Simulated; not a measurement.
A series of calculations on YRh

## 1. Relaxation

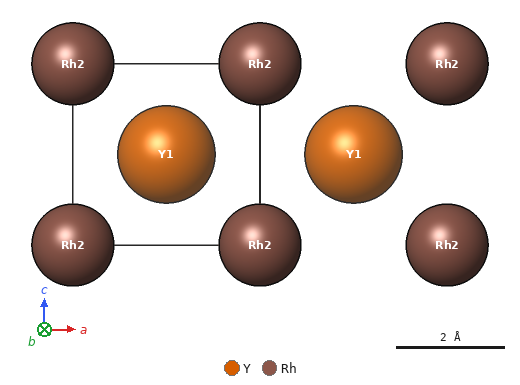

A crystal of YRh (set up in P4/mmm), before the relaxation. The picture is a spheres-only view of the cell of the calculation, repeated 2 × 1 × 1 with one cell outlined, seen along the b axis.

Case: biaxial strain in the a-b plane of +2.0 %; c and atoms relaxed.

Method: DFT r2SCAN, scalar-relativistic, plane waves, PAW.

Input
```yaml
crystal:
  lattice:
    - [3.484941402, 0.0, 0.0]
    - [0.0, 3.484941402, 0.0]
    - [0.0, 0.0, 3.3756099071]
  atoms:
    - { symbol: "Y", position: [0.5, 0.5, 0.5] }
    - { symbol: Rh, position: [0.0, 0.0, 0.0] }
basis:
  ecutwfc: 500
kpoints:
  mp_grid: { grid: [12, 12, 12] }
hamiltonian:
  xc: r2scan
scf:
  occupations: { method: gaussian, width: 0.1 }
output:
  forces: true
  stress: true
  eigenvalues: true
relax:
  adjacent_minimum: "off"
  f_tol: 0.008
  max_steps: 40
  cell: { stress_tol: 0.05, fix: [a, b, gamma] }
```

Predict the outcome.

Answer. Over 2 accepted moves (3 points after the start) the energy falls by 1.1 meV per atom. All forces vanish by symmetry, so only the cell relaxes. The pressure goes from −3.06 to −2.07 GPa. At 1 point the geometry stayed and the basis and grid were re-selected for the new cell (energy shift of 0.1 meV per atom at most each time). The atoms keep their places relative to the cell (all moves are under 0.005 Å). Cell: a = b unchanged at 3.485 Å, c 3.376 → 3.344 Å (−0.9 %). Volume −0.9 %. Some distances before and after: Rh2–Rh2 3.376 → 3.344 Å, Y1–Y1 3.376 → 3.344 Å, Y1–Rh2 2.987 → 2.978 Å. The space group stays P4/mmm (No. 123).

The end point in the same view:

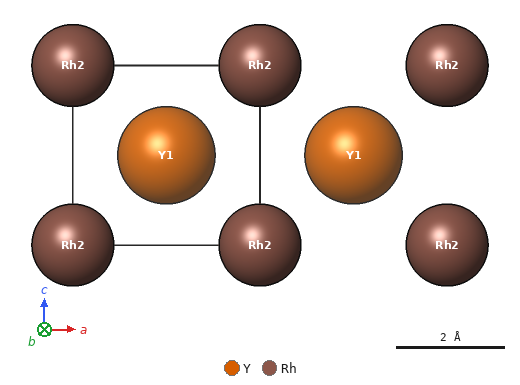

## 2. Relaxation

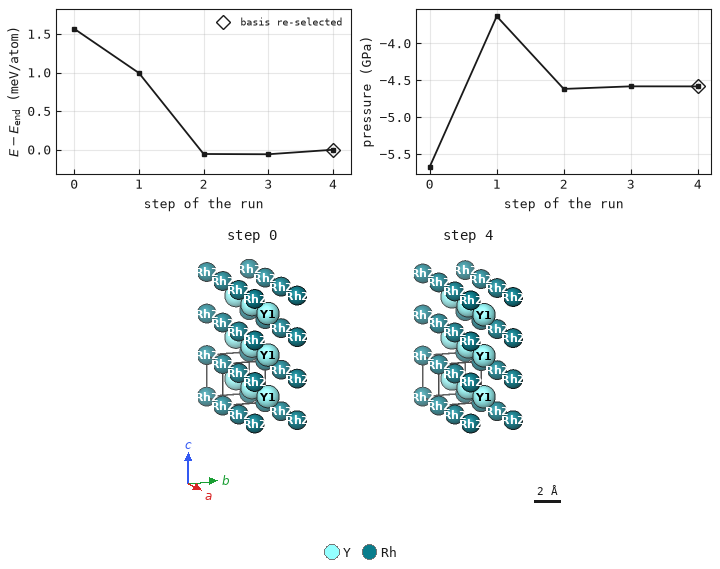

First and last geometry of a relaxation of a crystal of YRh (set up in P4/mmm), with the history of the run. Style: spheres-only. Shown: the cell of the calculation, repeated 3 × 1 × 3 with one cell outlined, slightly off an axis.

Case: biaxial strain in the a-b plane of +4.0 %; c and atoms relaxed.

Method: DFT r2SCAN, scalar-relativistic, plane waves, PAW.

Input file:
```yaml
crystal:
  lattice:
    - [3.5532735864, 0.0, 0.0]
    - [0.0, 3.5532735864, 0.0]
    - [0.0, 0.0, 3.3346105964]
  atoms:
    - { symbol: "Y", position: [0.5, 0.5, 0.5] }
    - { symbol: Rh, position: [0.0, 0.0, 0.0] }
basis:
  ecutwfc: 500
kpoints:
  mp_grid: { grid: [12, 12, 12] }
hamiltonian:
  xc: r2scan
scf:
  occupations: { method: gaussian, width: 0.1 }
output:
  forces: true
  stress: true
  eigenvalues: true
relax:
  adjacent_minimum: "off"
  f_tol: 0.008
  max_steps: 40
  cell: { stress_tol: 0.05, fix: [a, b, gamma] }
```

### Read the history and describe the run.

It converged. Over 3 accepted moves (4 points after the start) the energy falls by 1.6 meV per atom. All forces vanish by symmetry, so only the cell relaxes. Pressure: −5.67 GPa at the start and −4.58 GPa at the end. At 1 point the geometry stayed and the basis and grid were re-selected for the new cell (energy shift of 0.1 meV per atom at most each time). No atom moves by more than 0.005 Å relative to the cell. The volume changes by −1.2 %, with a = b unchanged at 3.553 Å, c 3.335 → 3.296 Å (−1.2 %). Among the contacts that change: Rh2–Rh2 3.335 → 3.296 Å, Y1–Y1 3.335 → 3.296 Å, Y1–Rh2 3.015 → 3.005 Å. The space group stays P4/mmm (No. 123). The run took roughly 100 core-seconds on a shared host.

## 3. A change

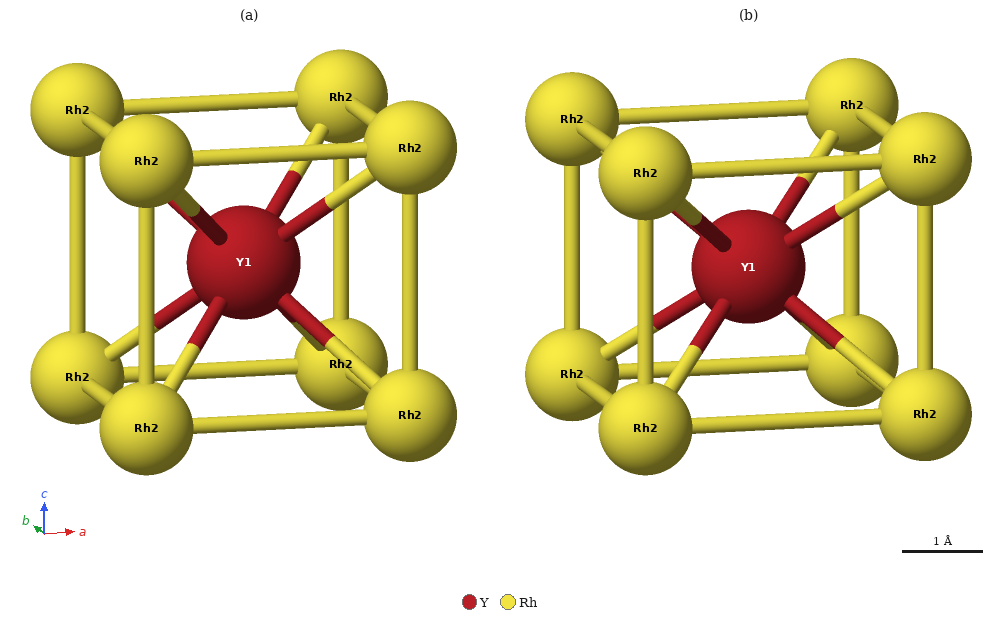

Left: solid YRh (set up in Pm-3m). Right: the same structure after one change, at the same scale. A ball-and-stick model of the cell of the calculation, seen slightly off an axis.

Method: DFT r2SCAN, scalar-relativistic, plane waves, PAW. Set-up: plane-wave cutoff 500 eV; k-point mesh 12 × 12 × 12; occupations gaussian; smearing width 0.1 eV; no spin polarisation.

Question: What was changed?

Answer: Biaxial strain in the a–b plane, +6.0 %, is applied. The c axis and the atoms are relaxed.

Question: And its effect?

Answer: The drawn cell changes as follows: a = b 3.417 → 3.622 Å (+6.0 %), c 3.417 → 3.259 Å (−4.6 %); the volume changes by +7.2 %. The atoms keep their places relative to the cell (all moves are under 0.005 Å). Among the bonded contacts that change: Y–Y 3.417 → 3.259 to 3.622 Å, Rh–Rh 3.417 → 3.259 to 3.622 Å, Rh–Y 2.959 → 3.035 Å. The space group (tolerance 0.01 Å) goes from Pm-3m (No. 221) to P4/mmm (No. 123). The energy rises by 74.1 meV per atom. Pressure: 0.0 GPa before, −7.0 GPa after. The principal stresses (compression positive) are 0.0 GPa along c and −10.5 GPa across it.

## 4. Series

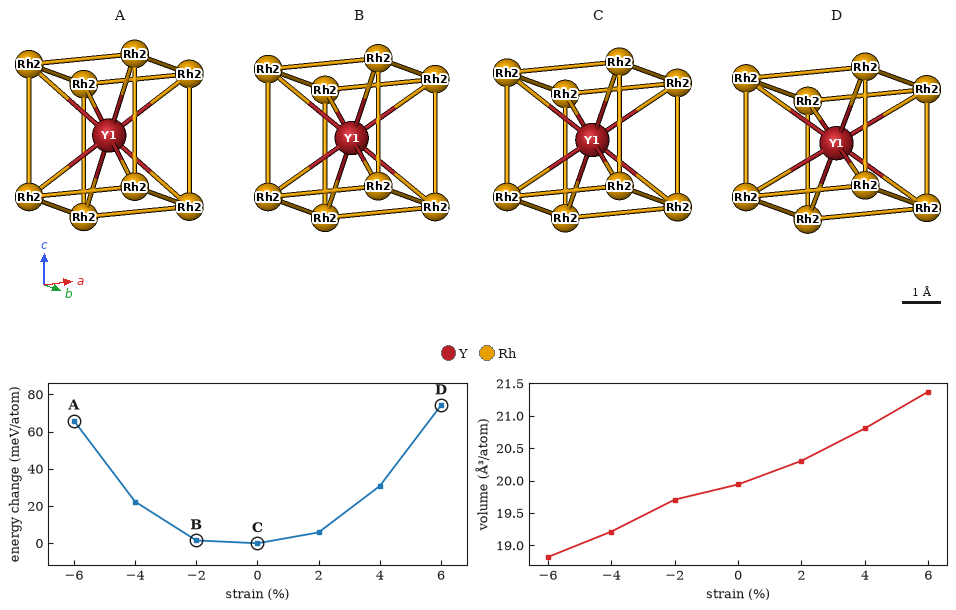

Members of a series of calculations on crystalline YRh (set up in Pm-3m), marked on the first curve. Style: ball-and-stick. Shown: the cell of the calculation, from a free direction.

Computed with DFT r2SCAN, scalar-relativistic, plane waves, PAW. (plane-wave cutoff 500 eV; k-point mesh 12 × 12 × 12; occupations gaussian; smearing width 0.1 eV; no spin polarisation)

Q: Describe the series.

A: Biaxial strain in the a–b plane, c and atoms relaxed. A (strain −6.0 %): energy change 65.9 meV/atom, volume 18.82 Å³ per atom. B (strain −2.0 %): energy change 1.5 meV/atom, volume 19.71 Å³ per atom. C (strain 0.0 %): energy change 0.0 meV/atom, volume 19.94 Å³ per atom. D (strain 6.0 %): energy change 74.1 meV/atom, volume 21.37 Å³ per atom. The rest compares A with D. The drawn cell changes as follows: a = b 3.212 → 3.622 Å (+12.8 %), c 3.649 → 3.259 Å (−10.7 %); the volume changes by +13.6 %. Some distances before and after: Y–Y 3.212 → 3.622 Å, Rh–Rh 3.212 → 3.622 Å, Y–Y 3.649 → 3.259 Å.
